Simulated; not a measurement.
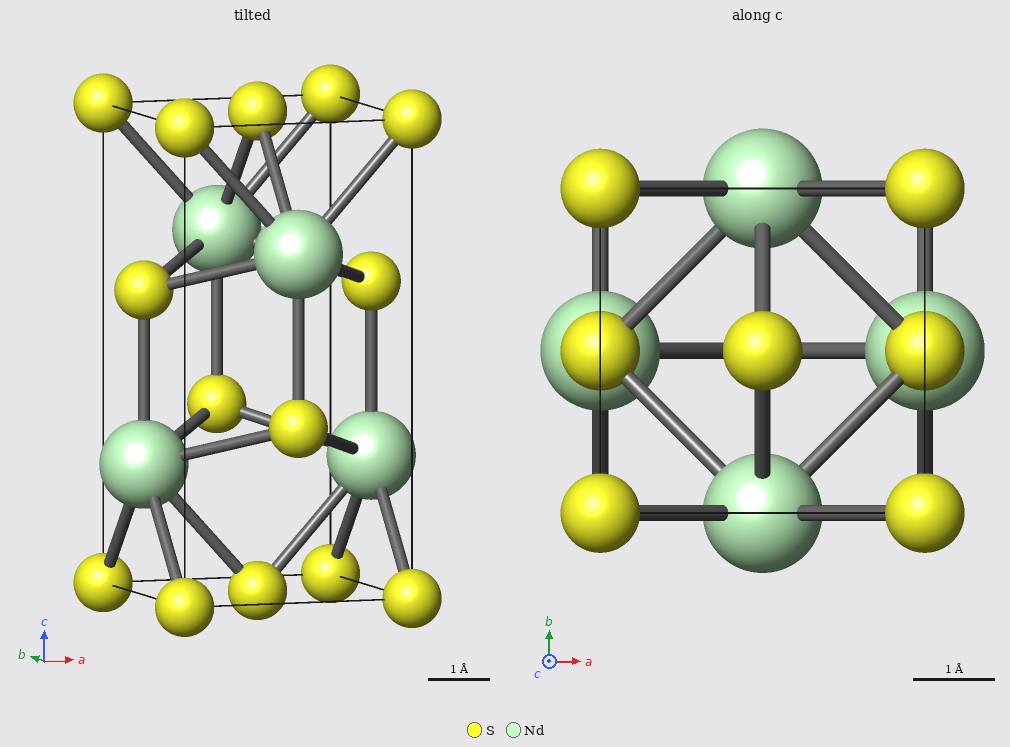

View slightly off an axis and along the c axis, drawn as a ball-and-stick model. The conventional unit cell is outlined; an atom on or near a face, edge or corner is repeated at each equivalent position.

What ratio of elements does the structure have?

Answer. NdS₂. The cell holds 2 Nd, 4 S, counting shared atoms by their share.

Give the crystal system and centring.

Answer. Primitive tetragonal.

Name the space group.

Answer. P4/nmm (No. 129), with S on 2a, Nd on 2c and S on 2c.

How do the bonded atoms link up through the crystal?

Answer. The bonds build a three-dimensional framework.

It goes back to a structure as deposited in the Crystallography Open Database. Earlier steps of the study, as a rule a relaxation of our own, may have changed the cell and positions, so they can lie some per cent off the listed ones. It was the input of a calculation with the program.

A run of the calculation behind this (6 atoms in its input) took 62 s on 2 threads of Intel Xeon Platinum 8259CL (Skylake/Cascade Lake), with a peak memory of 0.58 GiB. The host was shared, and the program was a development build.
